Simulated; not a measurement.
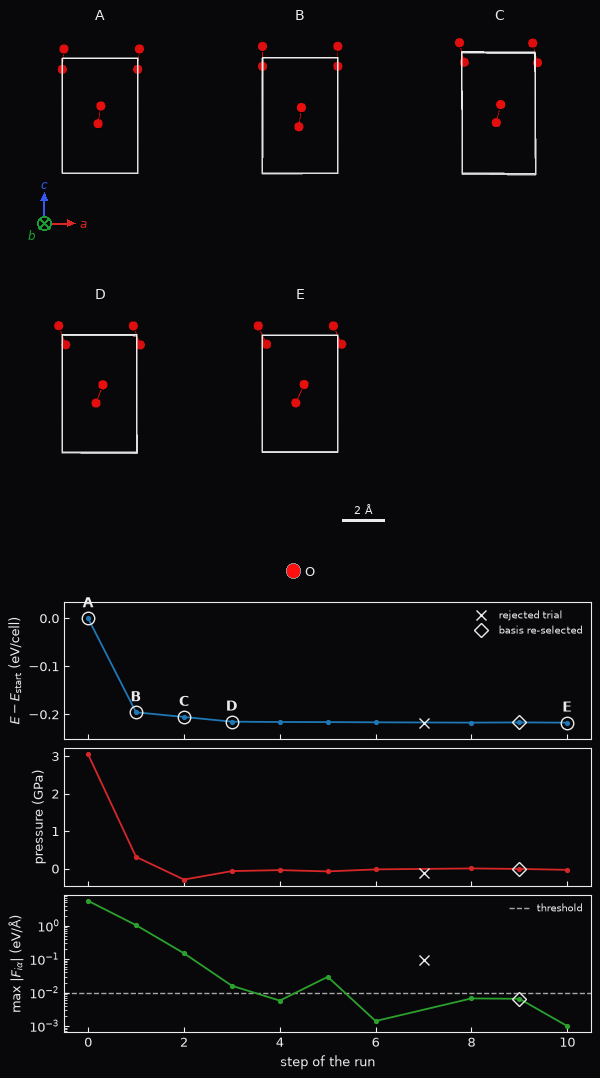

Frames of a relaxation of solid O (set up in P1), marked on the history of the run. A ball-and-stick model of the cell of the calculation, seen along the b axis.

Case: all atoms moved at random, sigma 0.05 Å for each component; relaxed back.

The calculation used an electronic-structure code, DFT PBE+D3(BJ), scalar-relativistic, plane waves, PAW. Set-up: plane-wave cutoff 420 eV; k-point mesh 6 × 6 × 4; occupations gaussian; smearing width 0.05 eV; collinear spin; cell and atoms relaxed; force threshold 0.01 eV/Å; at most 80 steps.

Describe the path.

The run was cut off at its time limit before the relaxation converged, so the last structure is only a point on the way. An O atom moves most relative to the cell: 0.28 Å roughly along [−3 1 0]. The volume changes by −0.3 %, with a 3.607 → 3.592 Å (−0.4 %), b 4.168 → 4.103 Å (−1.6 %), c 5.704 → 5.779 Å (+1.3 %), α 105.3° → 104.5°. Among the contacts that change: O–O 1.150 → 1.218 Å, O–O 1.245 → 1.218 Å. The space group (tolerance 0.01 Å) goes from P1 (No. 1) to P2_1/c (No. 14). After 8 accepted moves (10 points after the start) the energy has fallen by 0.217 eV per cell of the calculation. Largest force component: 5.6 eV/Å at the start, 0.001 eV/Å at the end. Pressure: 3.05 GPa at the start and −0.03 GPa at the end. The line search rejected the trial step at point 7 of the run, counted from 0. The SCF was repeated once at an unchanged geometry on a basis and grid sized afresh for the cell, which shifted the energy by 0.5 meV per cell of the calculation at most. Energy changes below include the shifts from bases selected anew. From step 0 to 1: an O atom moves most (0.19 Å), energy −0.196 eV per cell of the calculation. From step 1 to 2: an O atom moves most (0.15 Å), volume +0.6 %, energy −9.7 meV per cell of the calculation. From step 2 to 3: an O atom moves most (0.08 Å), volume −0.4 %, energy −9.8 meV per cell of the calculation. From step 3 to 10: an O atom moves most (0.04 Å), volume −0.6 %, energy −2.0 meV per cell of the calculation.

| step | E − E(0), meV/atom | largest force component, eV/Å | pressure, GPa | volume, Å³/atom | note |
| --- | --- | --- | --- | --- | --- |
| 0 | 0.00 | 5.5805 | 3.05 | 20.677 |  |
| 1 | -48.88 | 1.0464 | 0.32 | 20.694 |  |
| 2 | -51.32 | 0.1503 | -0.29 | 20.822 |  |
| 3 | -53.76 | 0.0160 | -0.06 | 20.737 |  |
| 4 | -53.93 | 0.0058 | -0.04 | 20.723 |  |
| 5 | -53.98 | 0.0297 | -0.07 | 20.713 |  |
| 6 | -54.09 | 0.0014 | -0.02 | 20.692 |  |
| 7 | -54.28 | 0.0962 | -0.12 | 20.634 | rejected |
| 8 | -54.26 | 0.0067 | 0.01 | 20.652 |  |
| 9 | -54.14 | 0.0065 | -0.01 | 20.652 | same geometry, new basis |
| 10 | -54.27 | 0.0010 | -0.03 | 20.620 |  |

Run time: the PBE+D3(BJ) cell relaxation behind this (4 atoms in its input) was stopped at its time limit after 6.1 min of wall time on one thread of Arm Neoverse V1, with a peak memory of 0.47 GiB. The command was `dft run input.yaml --threads 1 --pin off --max-ram 2560MiB --backend cpu --events-out ev --progress --plain --runs-dir out`. The host was shared, so the time is rough. The program was a development build.
